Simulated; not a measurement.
## Geometry relaxation, with input and output: BN (part 2 of 2)

The same run, continued: BN (P-6m2, 4 atoms in the cell); DFT PBE+D3(BJ), scalar-relativistic, plane waves, PAW, no spin polarisation; cutoff 420 eV, 12×12×4 k-mesh, Gaussian smearing of 0.02 eV. The structure derives from an entry of the Crystallography Open Database.

Geometry of the input (Å; fractional positions):
```
2.5100  0.0000  0.0000
-1.2550  2.1737  0.0000
0.0000  0.0000  6.6900
B  0.0000  0.0000  0.5000
B  0.3333  0.6667  0.0000
N  0.0000  0.0000  0.0000
N  0.6667  0.3333  0.5000
```

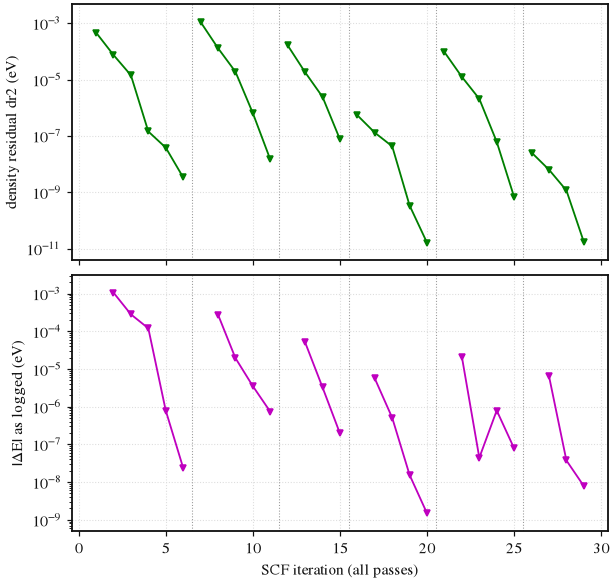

Convergence of the self-consistent field: density residual dr2 and size of the energy change against the SCF iteration. The dotted lines part the SCF passes of the relaxation: geometry steps, rejected trials and re-solves on a re-selected basis. The 6 passes take 4 to 6 iterations each, 29 in all.

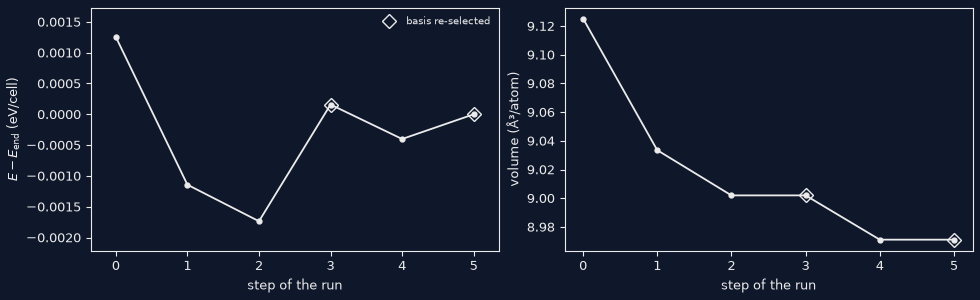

Progress of the relaxation, step by step (the first geometry is step 0 here and step 1 in the log).

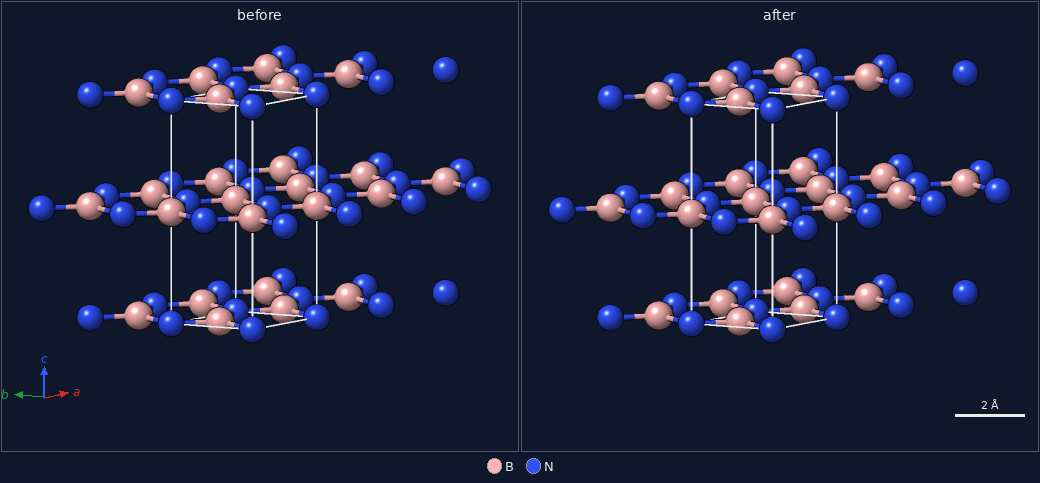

Before (left) and after (right) the relaxation, at one scale (ball-and-stick view of the cell of the calculation, repeated 3 × 2 × 1, with bonded neighbours outside it, seen at an oblique angle). No atom moves by more than 0.005 Å relative to the cell. The volume changes by −1.7 %, with a = b 2.510 → 2.506 Å (−0.2 %), c 6.690 → 6.597 Å (−1.4 %). The space group stays P-6m2 (No. 187). The energy falls by 1.7 meV per cell of the calculation in 3 geometry steps. All forces vanish by symmetry, so only the cell relaxes. The pressure goes from −1.20 to −0.02 GPa. The energy change given includes the shifts at the re-selections in mid-walk, which come without any move. A last SCF at the same geometry on a re-selected plane-wave basis shifts the energy by +0.4 meV per cell of the calculation.

```
basis re-selected at this cell: Δ(F+E_penalty+E_count) = +4.008e-4 eV, ΔP = -0.012 GPa vs the last step (what re-selecting the basis moved, of the pressure what is left beyond the Pulay correction that the steps carried, after the strain that the cell walked since its last selection, with what the two solves' SCF thresholds leave and, on support functions, any second-order correction that the steps lacked; it is no measure of the basis error at this ecutwfc). This SCF's stress stands 3.97e-2 GPa from its target on what of the cell is left free (relax.cell.stress_tol is 5.00e-2 GPa) and its largest allowed force component is 1.94e-16 eV/Å (relax.f_tol is 5.00e-3 eV/Å): within both
SCF converged after 4 iterations
Free energy (F): -1085.373583 eV
Harris-Foulkes:  -1085.373583 eV  (|F-HF|=7.05e-11)
Internal energy: -1085.373583 eV  (E = F + TS)
E sigma→0 (E₀):  -1085.373583 eV
Fermi energy:    7.032556 eV
--- Per-component energies (eV) ---
  E_band       = -37.088861
  E_kinetic    = 366.640253
  E_local      = -685.748371  (includes V_loc(G=0)·N_el)
  E_nonlocal   = 115.602929
  E_hartree    = 220.417570
  E_xc         = -184.384593
  E_vxc        = -228.762904  (∫ρ·V_xc dr)
  E_paw        = -413.610084  (= ΣΔE_a)
  E_vpaw       = -45.656158  (= ΣTr[D̂ρ^β])
  E_aug_tail   = 0.000200  (compensation charges beyond the density's cutoff)
  E_ewald      = -503.723031
  E_disp       = -0.568456  (pairwise vdW)
  E_smearing   = -0.000000  (= −TS)
  E_closure    = 0.000000  (closes the sum)
  Σ components = -1085.373583   (vs F -1085.373583, Δ=0.00e0)
--- Forces (eV/Å), atoms counted from 1 ---
  atom   1  B      0.00000000    -0.00000000     0.00000000
  atom   2  B      0.00000000    -0.00000000     0.00000000
  atom   3  N     -0.00000000     0.00000000     0.00000000
  atom   4  N     -0.00000000     0.00000000     0.00000000
  max |Σ_I F_I| component: 4.07e-16 eV/Å
--- Stress (GPa, compression-positive) ---
       -0.009336      -0.000000      -0.000000
       -0.000000      -0.009336       0.000000
       -0.000000       0.000000      -0.039749
  P = ⅓ Tr σ = -0.0195 GPa (-0.195 kbar)
--- Band table (eV; the first three rows and the last of 57) ---
  k-point 0: bands = ["-13.0026", "-12.6779", "-1.4284", "0.7488", "3.4213", "3.4213", "3.5346", "3.5346", "10.0788", "15.1182", "16.3460", "16.3460"]
  k-point 1: bands = ["-12.9632", "-12.7222", "-1.1640", "0.3552", "3.4223", "3.4223", "3.5347", "3.5347", "10.7861", "14.2465", "16.3530", "16.3530"]
  k-point 2: bands = ["-12.8978", "-12.7928", "-0.5122", "-0.4188", "3.4226", "3.4226", "3.5340", "3.5340", "12.4434", "12.4787", "16.3613", "16.3613"]
  k-point 56: bands = ["-9.2387", "-9.1265", "-3.1369", "-3.0364", "-2.4024", "-2.3020", "4.7389", "4.8535", "9.3972", "9.4727", "16.2759", "16.9000"]
--- Relaxed structure (4 steps of the walk, 4 accepted, 2 SCFs on fresh bases) ---
  F+E_penalty+E_count = -1085.37358328 eV   max|allowed force component| = 1.943e-16 eV/Å   (the final SCF, on the basis selected at the relaxed cell)
  cell:  # Å, volume = 35.8844 Å³
    - [2.5061233056804952, -2.428817025844197e-35, 0.0]
    - [-1.2530616528402476, 2.170366447735543, 0.0]
    - [0.0, 0.0, 6.597357142020567]
  atoms:
    - { symbol: B, position: [-3.269890918571631e-33, -1.0632065916389462e-32, 0.5] }
    - { symbol: B, position: [0.33333333333333326, 0.6666666666666667, 0.0] }
    - { symbol: N, position: [6.146907763183685e-33, 1.6538769203272496e-33, 0.0] }
    - { symbol: N, position: [0.6666666666666669, 0.3333333333333333, 0.5] }
```

## Trajectory as extended XYZ (Å, eV, eV/Å), 6 frames, from step=1 to step=6
```
4
Lattice="2.5100 0.0000 0.0000 -1.2550 2.1737 0.0000 0.0000 0.0000 6.6900" Properties=species:S:1:pos:R:3:forces:R:3 step=1 energy=-1085.37233 pressure_GPa=-1.20
B     0.0000    0.0000    3.3450    0.0000   0.0000   0.0000
B     0.0000    1.4491    0.0000    0.0000   0.0000   0.0000
N     0.0000    0.0000    0.0000    0.0000   0.0000   0.0000
N     1.2550    0.7246    3.3450    0.0000   0.0000   0.0000
4
Lattice="2.5076 0.0000 0.0000 -1.2538 2.1716 0.0000 0.0000 0.0000 6.6354" Properties=species:S:1:pos:R:3:forces:R:3 step=2 energy=-1085.37473 pressure_GPa=-0.42
B     0.0000    0.0000    3.3177    0.0000   0.0000   0.0000
B     0.0000    1.4478    0.0000    0.0000   0.0000   0.0000
N     0.0000    0.0000    0.0000    0.0000   0.0000   0.0000
N     1.2538    0.7239    3.3177    0.0000   0.0000   0.0000
4
Lattice="2.5063 0.0000 0.0000 -1.2532 2.1705 0.0000 0.0000 0.0000 6.6191" Properties=species:S:1:pos:R:3:forces:R:3 step=3 energy=-1085.37532 pressure_GPa=-0.01
B     0.0000    0.0000    3.3096    0.0000   0.0000   0.0000
B     0.0000    1.4470    0.0000    0.0000   0.0000   0.0000
N     0.0000    0.0000    0.0000    0.0000   0.0000   0.0000
N     1.2532    0.7235    3.3096    0.0000   0.0000   0.0000
4
Lattice="2.5063 0.0000 0.0000 -1.2532 2.1705 0.0000 0.0000 0.0000 6.6191" Properties=species:S:1:pos:R:3:forces:R:3 step=4 energy=-1085.37342 pressure_GPa=-0.09
B     0.0000    0.0000    3.3096    0.0000   0.0000   0.0000
B     0.0000    1.4470    0.0000    0.0000   0.0000   0.0000
N     0.0000    0.0000    0.0000    0.0000   0.0000   0.0000
N     1.2532    0.7235    3.3096    0.0000   0.0000   0.0000
4
Lattice="2.5061 0.0000 0.0000 -1.2531 2.1704 0.0000 0.0000 0.0000 6.5974" Properties=species:S:1:pos:R:3:forces:R:3 step=5 energy=-1085.37398 pressure_GPa=-0.01
B     0.0000    0.0000    3.2987    0.0000   0.0000   0.0000
B     0.0000    1.4469    0.0000    0.0000   0.0000   0.0000
N     0.0000    0.0000    0.0000    0.0000   0.0000   0.0000
N     1.2531    0.7235    3.2987    0.0000   0.0000   0.0000
4
Lattice="2.5061 0.0000 0.0000 -1.2531 2.1704 0.0000 0.0000 0.0000 6.5974" Properties=species:S:1:pos:R:3:forces:R:3 step=6 energy=-1085.37358 pressure_GPa=-0.02
B     0.0000    0.0000    3.2987    0.0000   0.0000   0.0000
B     0.0000    1.4469    0.0000    0.0000   0.0000   0.0000
N     0.0000    0.0000    0.0000    0.0000   0.0000   0.0000
N     1.2531    0.7235    3.2987    0.0000   0.0000   0.0000
```

## Summary

| quantity | value |
| --- | --- |
| outcome | converged |
| space group (tolerance 0.01 Å) | P-6m2 (187) |
| electrons treated | 16 |
| free energy | −1085.3736 eV |
| Fermi energy | 7.033 eV |
| gap on the k-point mesh | 4.36 eV |
| pressure | −0.02 GPa |
| final volume | 35.88 Å³ |
| largest force (length of the vector) at the end | under 0.001 eV/Å |
| final cell | a = 2.506 Å, b = 2.506 Å, c = 6.597 Å, α = 90.00°, β = 90.00°, γ = 120.00° |
| wall time | 11 s (CPU time 20 s) |
| peak memory | 0.33 GiB |

Hardware used: 2 threads of Arm Neoverse V1. The host was shared, and the program was a development build.
